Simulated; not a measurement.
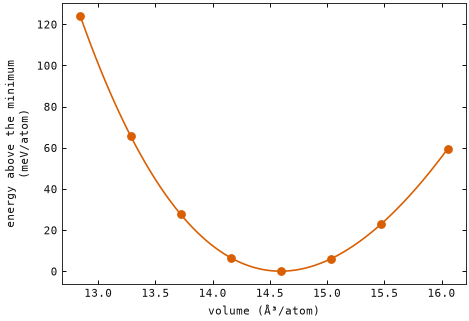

The picture above shows the energy above the minimum against volume for Ti₃AlC, space group Pm-3m (No. 221).

The given structure:
```cif
data_structure
_symmetry_space_group_name_H-M 'P 1'
_symmetry_Int_Tables_number 1
_cell_length_a 4.1789
_cell_length_b 4.1789
_cell_length_c 4.1789
_cell_angle_alpha 90.000
_cell_angle_beta 90.000
_cell_angle_gamma 90.000
_cell_volume 72.98
loop_
_atom_site_label
_atom_site_type_symbol
_atom_site_fract_x
_atom_site_fract_y
_atom_site_fract_z
_atom_site_occupancy
Ti1 Ti 0.50000 0.50000 0.00000 1
Ti2 Ti 0.50000 0.00000 0.50000 1
Ti3 Ti 0.00000 0.50000 0.50000 1
Al1 Al 0.00000 0.00000 0.00000 1
C1 C 0.50000 0.50000 0.50000 1
```

Calculation: third-order Birch-Murnaghan fit to density functional energies at scaled volumes of the given relaxed cell, shape and atoms relaxed at each volume (as far as symmetry leaves them free); energies count from the fitted minimum; plane waves with PAW datasets, Γ-centred k mesh. Level: PBE, no spin polarisation.

wave cutoff 420 eV; k mesh 8×8×8; occupations Gaussian; smearing width 0.1 eV.

From this curve and the settings, what does the calculation give for the pressure at the same points?

The pressure falls from 25.24 GPa at volume 12.844 Å³/atom to −12.01 GPa at 16.055 Å³/atom, and changes sign near 14.60 Å³/atom.

```json
{"volume (Å³/atom)": "12.844", "pressure (GPa)": "25.24"}
{"volume (Å³/atom)": "13.282", "pressure (GPa)": "17.43"}
{"volume (Å³/atom)": "13.719", "pressure (GPa)": "10.72"}
{"volume (Å³/atom)": "14.157", "pressure (GPa)": "4.96"}
{"volume (Å³/atom)": "14.595", "pressure (GPa)": "0.00"}
{"volume (Å³/atom)": "15.033", "pressure (GPa)": "-4.26"}
{"volume (Å³/atom)": "15.471", "pressure (GPa)": "-7.92"}
{"volume (Å³/atom)": "16.055", "pressure (GPa)": "-12.01"}
```

Wall-clock times with 5 atoms in the input, where recorded: PBE single point (7 runs), 1.7 to 2.3 s each on one thread of Intel Xeon 6975P-C (Granite Rapids); PBE cell relaxation, 11 s on 2 threads of Intel Xeon Platinum 8259CL (Skylake/Cascade Lake). Launch command of the longest: `dft run input.yaml --threads 2 --pin off --max-ram 5120MiB --backend cpu --events-out ev --progress --plain --runs-dir out`. The times give a sense of scale, and aren't a controlled comparison. The hosts were shared, and the program was a development build.
